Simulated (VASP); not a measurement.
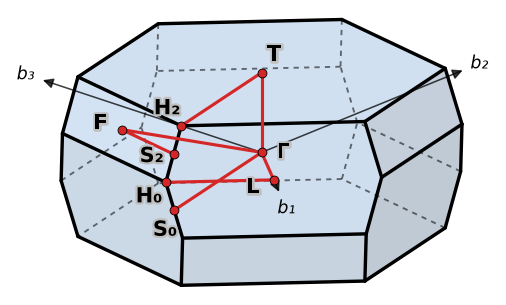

Crystal: Mo₂N, a cell listed in the Materials Project, as set up for an electronic-structure calculation. The figure shows the first Brillouin zone with its special points and a band path. Geometry calculated from the standardised cell; symmetry tolerance 0.002 Å.

Labels and path follow the convention of Hinuma et al. (2017), as computed by seekpath; the arrows show the directions of the reciprocal primitive vectors b₁, b₂, b₃.

### What lattice type do the shape and the labels point to?

A rhombohedral lattice (hR; extended symbol hR1). The zone is a truncated octahedron in its combinatorial type: 14 faces (6 with 4 edges, 8 with 6 edges), 36 edges, 24 vertices.

### In which order does the conventional band path visit the special points?

Γ–T–H₂ | H₀–L–Γ–S₀ | S₂–F–Γ

The PBEsol single point behind this (3 atoms in its input) took 2.4 min (wall time) on one MPI rank of Intel Xeon 6975P-C (Granite Rapids). Launch command: `mpirun -np 1 vasp_std > vasp.out`. The host was shared, so the time is rough.
